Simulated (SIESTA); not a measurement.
# A series of single points on HfSeS

System: HfSeS (3 atoms in the cell).
Method: Kohn-Sham DFT of a periodic cell, PBE, PseudoDojo 0.4 standard, converted to PSML, no spin polarisation (SIESTA 5.4.2).

The 7 runs differ only in the geometry, by an even scaling of the cell at fixed fractional positions. The structure derives from a Materials Project entry.

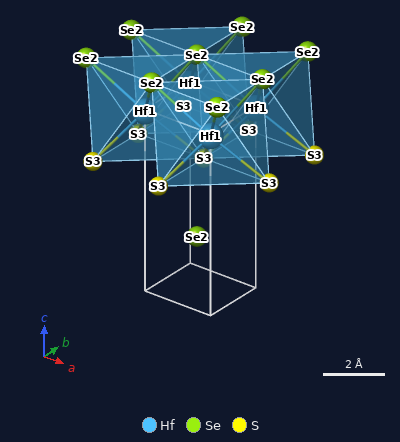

Figure 1. The structure of run 4 (polyhedral view of the cell of the calculation, seen slightly off an axis; polyhedra are completed across the faces of the cell; atoms are numbered from 1 in the order of the input). An atom can appear more than once, as a periodic image.

## Input of run 4
```
SystemName                      HfSeS
SystemLabel                     HfSeS
NumberOfSpecies                 3
NumberOfAtoms                   3
%block ChemicalSpeciesLabel
  1  72 Hf
  2  34 Se
  3  16 S
%endblock ChemicalSpeciesLabel

LatticeConstant                 1.0 Ang
%block LatticeVectors
     3.7020407655     0.0000000000     0.0000000000
    -1.8510203828     3.2060613488     0.0000000000
     0.0000000000     0.0000000000     6.2831612907
%endblock LatticeVectors
AtomicCoordinatesFormat         Fractional
%block AtomicCoordinatesAndAtomicSpecies
     0.0000000000     0.0000000000     0.9881210900  1  Hf
     0.3333333333     0.6666666667     0.2424842600  2  Se
     0.6666666667     0.3333333333     0.7693946500  3  S
%endblock AtomicCoordinatesAndAtomicSpecies

%block kgrid.MonkhorstPack
    8   0   0  0.0
    0   8   0  0.0
    0   0   5  0.0
%endblock kgrid.MonkhorstPack
XC.Functional                   GGA
XC.Authors                      PBE
PAO.BasisSize                   DZP
PAO.EnergyShift                 0.003 Ry
Mesh.Cutoff                     800 Ry
OccupationFunction              FD
ElectronicTemperature           0.05 eV
MaxSCFIterations                120
SCF.MustConverge                false
SCF.Mixer.Method                Pulay
SCF.Mixer.Weight                0.25
SCF.Mixer.History               8
SCF.DM.Tolerance                5.0e-05
SCF.H.Tolerance                 1.0e-03 eV
WriteForces                     true
Charge.Mulliken                 end
Charge.Hirshfeld                end
Charge.Voronoi                  end
SaveRho                         true
SaveElectrostaticPotential      true
%block PAO.Basis
  Hf 5
  n=5 0 2
    3.241 0.000
  n=6 0 2
    8.163 0.000
  n=5 1 2
    3.929 0.000
  n=6 1 1
    8.163
  n=5 2 2
    7.906 0.000
  Se 4
  n=4 0 2
    5.139 0.000
  n=4 1 2
    6.735 0.000
  n=3 2 2
    2.657 0.000
  n=4 2 1
    6.735
%endblock PAO.Basis
```

Command:
```bash
siesta HfSeS.fdf > HfSeS.out 2>&1
```

Run 6 has the same physical settings and fractional positions; its lattice vectors (Å) are:
```
   3.750757    0.000000    0.000000
  -1.875379    3.248251    0.000000
   0.000000    0.000000    6.365844
```

## Results, with one run withheld

| run | volume per atom (Å³) | free energy per atom, from the lowest run given (meV) | pressure (GPa) | gap on the mesh (eV) |
| --- | --- | --- | --- | --- |
| 1 | 23.367 | 55.82 | 8.91 | 0.60 |
| 2 | 23.864 | 31.95 | 6.53 | 0.64 |
| 3 | 24.361 | 15.28 | 4.38 | 0.68 |
| 4 | 24.858 | 4.77 | 2.43 | 0.72 |
| 5 | 25.355 | 0.00 | 0.68 | 0.75 |
| 6 | 25.853 | ? | ? | ? |
| 7 | 26.350 | 5.56 | −2.33 | 0.81 |

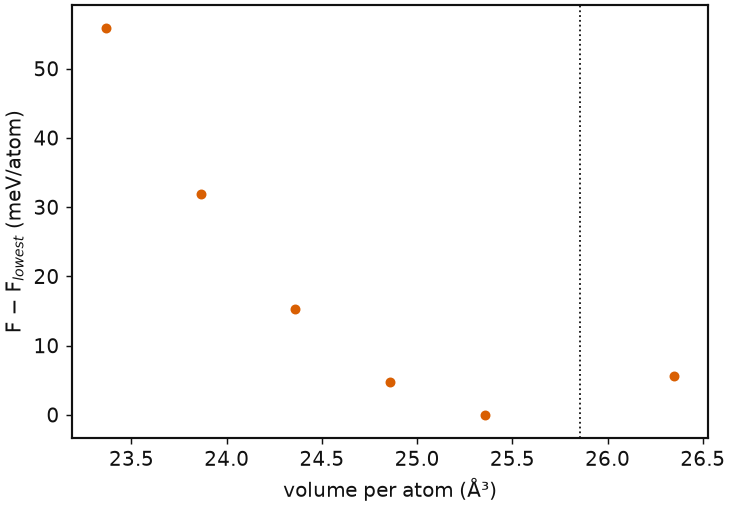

Figure 2. Free energy per atom of the runs given; the dotted line marks run 6.

Estimate the energy of run 6 from the others.

A cubic polynomial in V^(−2/3) (the Birch–Murnaghan form), fitted to the 6 runs given, misses them by at most 0.06 meV per atom. With x = V^(−2/3) − 0.11803 Å⁻², it reads F = 8.1944 + 6187.9 x + 1.1164e+06 x² + 8.5393e+05 x³ (meV per atom). At run 6 it gives 0.45 meV per atom, and the run itself gives 0.46. The slope of the fit gives a pressure −dF/dV of −0.92 GPa there, and the run prints −0.92 GPa. The fit has its minimum at 25.559 Å³ per atom, where V d²F/dV² gives 82.1 GPa. Cell shape and fractional positions are held, so this is the stiffness under even scaling; the relaxed bulk modulus wasn't computed and can be far lower in a crystal of layers, chains or molecules like this one. The gap on the mesh goes, without turning, from 0.60 eV in run 1 to 0.81 eV in run 7; run 6 has 0.79 eV. These are gaps of this functional on this mesh, which can miss the band edges; they aren't the measured gap.

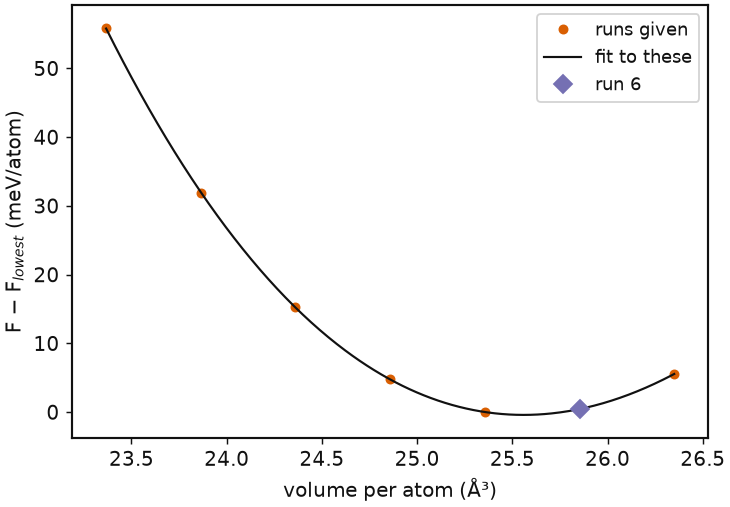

Figure 3. The fit and the withheld run.

## Some lines of the output (run 6)
```
[...]
outcell: Cell volume (Ang**3)        :     77.5576
stepf: Fermi-Dirac step function
siesta: Etot    =     -5133.710731
siesta: FreeEng =     -5133.710731
        iscf     Eharris(eV)        E_KS(eV)     FreeEng(eV)     dDmax    Ef(eV) dHmax(eV)
siesta: E_KS(eV) =            -5137.5988
siesta: E_KS - E_eggbox =     -5137.5988
siesta: Etot    =     -5137.598791
siesta: FreeEng =     -5137.598808
siesta:         Fermi =      -4.836106
siesta: Cell volume =         77.557638 Ang**3
    Orbital volume contribution        =           2.837775 eV
```

Notes: Points of doubt noted for this run: mulliken charges of long orbitals. Spin–orbit coupling is left out, which matters for Hf. With a small basis of atomic orbitals these values can differ much from converged plane-wave results.

Cost: 7 timed runs behind this (PBE single point; inputs of 3 atoms) took 59 to 67 s of wall time each (median 64 s), on one thread of Arm Neoverse V2. The hosts were shared with other jobs, which can slow a run.
